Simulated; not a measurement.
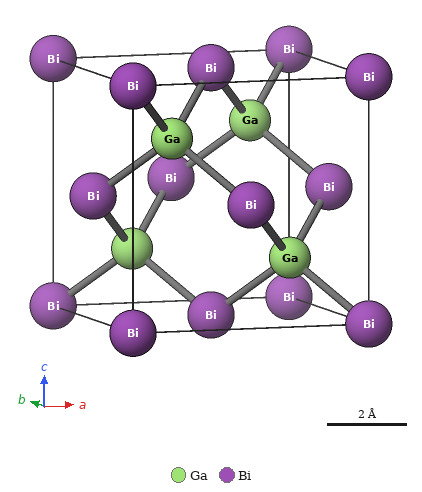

The structure (ball-and-stick view of the cell 4 times as large as that of the calculation, set on its symmetry axes, seen slightly off an axis). Near neighbours in the crystal (not all of them lie inside the picture): Ga has 4 Bi at 2.76 Å; Bi has 4 Ga at 2.76 Å.

Single-point calculation of GaBi

System: GaBi (F-43m, 2 atoms in the cell).
Method: DFT PBEsol, scalar-relativistic, plane waves, PAW, no spin polarisation.

The structure derives from a Materials Project entry. It belongs to a series of runs on one base structure; here: input drawn at random.

**Input file**
```yaml
crystal:
  lattice:
    - [0.0, 3.18266425, 3.18266425]
    - [3.18266425, 0.0, 3.18266425]
    - [3.18266425, 3.18266425, 0.0]
  atoms:
    - { symbol: Ga, position: [0.25, 0.25, 0.25] }
    - { symbol: Bi, position: [0.0, 0.0, 0.0] }
basis:
  ecutwfc: 420
kpoints:
  mp_grid: { grid: [4, 4, 4] }
hamiltonian:
  xc: pbesol
scf:
  occupations: { method: gaussian, width: 0.1 }
  n_extra_bands: 1
output:
  forces: true
  stress: true
  eigenvalues: true
```

Run as:
```bash
dft run input.yaml --threads 1 --pin off --max-ram 1331MiB --backend cpu --events-out ev --progress --plain --runs-dir out
```

**The program's output**
```
scf.n_extra_bands = 1 over 14 filled bands (N_el = 28.0): the run solves 15 bands
Engine: dft, x86_64-unknown-linux-gnu
Pseudopotentials: kind: paw
Pseudopotential: Ga, paw, valence charge 13, recommended cutoff 420 eV (normal), Ga.paw
Pseudopotential: Bi, paw, valence charge 15, recommended cutoff 420 eV (normal), Bi.paw
Functional definition: PBEsol
  exchange = pbesol_x
  correlation = pbesol_c
Crystal: 2 atoms, lattice volume = 64.477 Å³
Basis set: ecut = 420 eV, 1243 PW (Γ), exchange–correlation on 64×64×64 points (8 copies of the dense FFT grid, shifted against one another)
Bands: 15, of which v1, the nominal top of the filled ones, is band 14 counted from 1 (13 counted from 0)
Symmetry: 24 space group operations
Space group: F-43m (ITA 216), of the structure as read, at distance tolerance 4.0e-5 Å
k-points: 8 of 64 (time reversal used)
Non-local potential: Ga, projectors of the file, l = 0: 2, l = 1: 2, l = 2: 3, l = 3: 1
Non-local potential: Bi, projectors of the file, l = 0: 2, l = 1: 2, l = 2: 2, l = 3: 2
PAW form: soft (Blöchl's): semilocal exchange-correlation on the pseudo side does not see the compensation charge
PAW frozen core: Ga, regenerated for the run's functional, and the local potential with it (the file was generated under x = pbe(κ = 0.804, μ = 0.2195149727645171), c = pbe(β = 0.06672455060314922))
PAW frozen core: Bi, regenerated for the run's functional, and the local potential with it (the file was generated under x = pbe(κ = 0.804, μ = 0.2195149727645171), c = pbe(β = 0.06672455060314922))
PAW one-centre angular grid: Ga, 590 points (default); XC on 64 Gauss nodes
PAW one-centre angular grid: Bi, 590 points (default); XC on 64 Gauss nodes
Initial density: superposition of atomic densities (neutral atoms: chi_scale 0, normalization atom), corrected by the library's trained network
Initial wavefunctions: pseudopotential atomic-orbital guess
Functional: x = pbesol(κ = 0.804, μ = 0.12345679012345678), c = pbesol(β = 0.046)
SCF iter   1: F=—  HF=-15984.900961 eV  |F-HF|=—  |Δ(HF+E_count)|=         —  Δρ=1.64e-3  dr2=1.69e-3  ethr=1.77e-3  ⟨swp⟩=5.2  Hψ=567  notcnv=0
preconditioner: auto → none  [insulator: Δε(μ)=0.412 eV  Ē_g=16.109 eV  σ=0.100 eV  W_gap=0.50  n_scr=14 (ndim 8)  ℏωp=24.5 eV  f_vac=0.110  D(μ)=0.71/eV (n_scr^D=0)  ε∞_Penn≈3.3]
SCF iter   2: F=—  HF=-15984.901018 eV  |F-HF|=—  |Δ(HF+E_count)|=   5.70e-5  Δρ=5.57e-4  dr2=1.39e-4  ethr=6.04e-6  ⟨swp⟩=2.1  Hψ=296  notcnv=0
SCF iter   3: F=—  HF=-15984.901048 eV  |F-HF|=—  |Δ(HF+E_count)|=   3.07e-5  Δρ=2.78e-4  dr2=3.73e-5  ethr=4.97e-7  ⟨swp⟩=2.0  Hψ=191  notcnv=0
SCF iter   4: F=—  HF=-15984.901095 eV  |F-HF|=—  |Δ(HF+E_count)|=   4.67e-5  Δρ=1.19e-4  dr2=7.40e-6  ethr=1.33e-7  ⟨swp⟩=3.0  Hψ=202  notcnv=0
SCF iter   5: F=—  HF=-15984.901105 eV  |F-HF|=—  |Δ(HF+E_count)|=   9.91e-6  Δρ=2.33e-5  dr2=3.14e-7  ethr=2.64e-8  ⟨swp⟩=2.0  Hψ=151  notcnv=0
SCF iter   6: F=-15984.901106 eV  HF=-15984.901106 eV  |F-HF|=1.55e-8  |Δ(HF+E_count)|=   5.93e-7  Δρ=5.42e-6  dr2=1.27e-8  ethr=3.57e-10  ⟨swp⟩=6.4  Hψ=608  notcnv=0
SCF 1 converged in 6 iterations: F = -15984.901106 eV  dr2 = 1.27e-8
  greatest PAW one-centre occupation: 0.994 electrons in one spin orbital (limit 2), on the Ga atom at site 0 (counted from 0), in its partial waves of l = 2
```

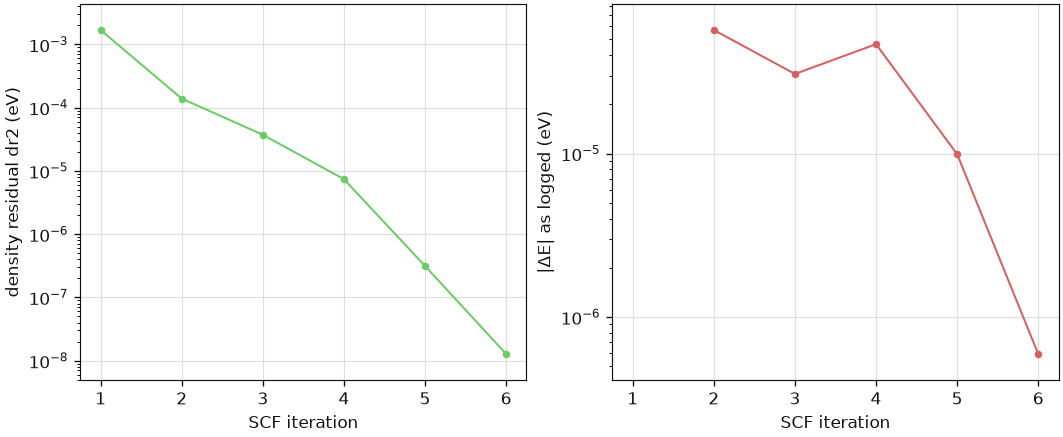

Convergence of the self-consistent field: density residual dr2 and size of the energy change against the SCF iteration. The residual falls at every step.

```
SCF converged after 6 iterations
Free energy (F): -15984.901106 eV
Harris-Foulkes:  -15984.901106 eV  (|F-HF|=1.55e-8)
Internal energy: -15984.897523 eV  (E = F + TS)
E sigma→0 (E₀):  -15984.899314 eV
Entropy (-TS):   -0.003583 eV (-1.791 meV/atom)
Fermi energy:    7.058129 eV
--- Per-component energies (eV) ---
  E_band       = -209.220395
  E_kinetic    = 418.878541
  E_local      = -3918.188040  (includes V_loc(G=0)·N_el)
  E_nonlocal   = 985.146325
  E_hartree    = 1601.202227
  E_xc         = -217.594984
  E_vxc        = -200.780349  (∫ρ·V_xc dr)
  E_paw        = -12458.277254  (= ΣΔE_a)
  E_vpaw       = -696.681934  (= ΣTr[D̂ρ^β])
  E_aug_tail   = -0.000592  (compensation charges beyond the density's cutoff)
  E_ewald      = -2397.016475
  E_core_change = 0.952730  (= ΣΔE_core)
  E_smearing   = -0.003583  (= −TS)
  E_closure    = 0.000000  (closes the sum)
  Σ components = -15984.901106   (vs F -15984.901106, Δ=0.00e0)
--- Forces (eV/Å), atoms counted from 1 ---
  atom   1  Ga    -0.00000000     0.00000000     0.00000000
  atom   2  Bi     0.00000000    -0.00000000    -0.00000000
  max |Σ_I F_I| component: 1.04e-17 eV/Å
--- Stress (GPa, compression-positive) ---
       -0.018843       0.000000      -0.000000
        0.000000      -0.018843       0.000000
        0.000000       0.000000      -0.018843
  P = ⅓ Tr σ = -0.0188 GPa (-0.188 kbar)
--- Band table (eV; the first three rows and the last of 8) ---
  k-point 0: bands = ["-15.1201", "-15.1201", "-15.1201", "-15.0847", "-15.0847", "-7.6327", "-7.6327", "-7.6327", "-7.5960", "-7.5960", "-4.7764", "5.5756", "7.4982", "7.4982", "7.4982"]
  k-point 1: bands = ["-15.1199", "-15.1168", "-15.1168", "-15.0837", "-15.0837", "-7.6528", "-7.6279", "-7.6279", "-7.5971", "-7.5971", "-4.2943", "2.9612", "6.8233", "6.8233", "7.4708"]
  k-point 2: bands = ["-15.1197", "-15.1140", "-15.1140", "-15.0820", "-15.0820", "-7.6714", "-7.6236", "-7.6236", "-7.5977", "-7.5977", "-3.6224", "1.1479", "6.3819", "6.3819", "7.0578"]
  k-point 7: bands = ["-15.1195", "-15.1150", "-15.1057", "-15.0860", "-15.0795", "-7.6860", "-7.6169", "-7.6152", "-7.6002", "-7.5990", "-3.1327", "0.9351", "4.3220", "4.5641", "10.7962"]
```

**Key numbers**

```csv
quantity,value
outcome,converged
space group (tolerance 0.01 Å),F-43m (216)
electrons treated,28
free energy,−15984.9011 eV
Fermi energy,7.058 eV
gap on the k-point mesh,none (metallic)
pressure,−0.02 GPa
largest force (length of the vector),under 0.001 eV/Å
hardware,"1 thread of an x86-64 CPU, shared host"
wall time,2.8 s
peak memory,0.33 GiB
```

Spin–orbit coupling is left out, which matters for Bi.
